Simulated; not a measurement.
System: zincblende MgTe, space group F-43m (No. 216), 2 atoms in the primitive cell, in a cell relaxed beforehand; cubic a = 6.370 Å. Here all lengths are changed by ±0.5 %, and the atoms are carried along without relaxing. LDA, all-electron LAPW, no spin polarisation, no spin-orbit coupling, 8×8×8 k mesh.

Unstrained, the conduction levels that are followed lie 2.38 eV (Γ), 2.66 eV (X) and 3.17 eV (L) above the valence top at Γ.

How will the band edges respond?

Answer. For each 1 % of strain: −136 meV at Γ, +44 meV at X and −75 meV at L. Over dlnV = 3 % that gives deformation potentials of −4.5 eV at Γ, +1.5 eV at X and −2.5 eV at L, against the valence top.

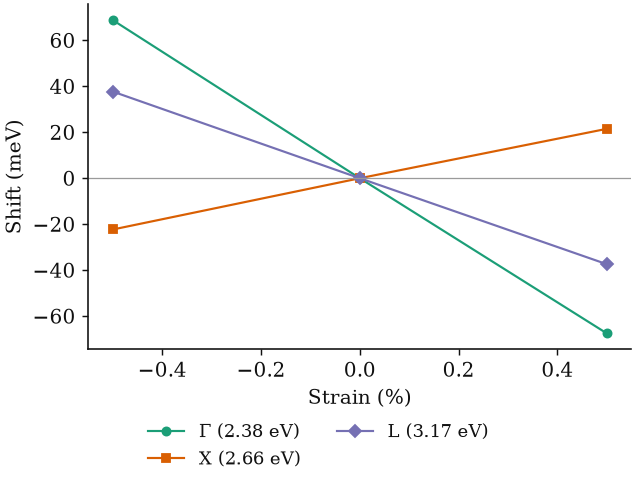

Shifts of the lowest conduction level at the points named, against the centre of the valence top at Γ (unstrained energies in the legend).

Spin-orbit coupling is left out, which matters for Te. LDA, GGA and most meta-GGA functionals understate gaps. The usual form of MgTe is wurtzite or NiAs-type.

Timing: 3 timed runs behind this (inputs of 2 atoms) took 14 s of wall time each, on one thread of Arm Neoverse V1. Launch command: `dft run input.yaml --threads 1 --pin off --max-ram 3072MiB --backend cpu --events-out ev --progress --plain --runs-dir out`. The hosts were shared, and the program was a development build.
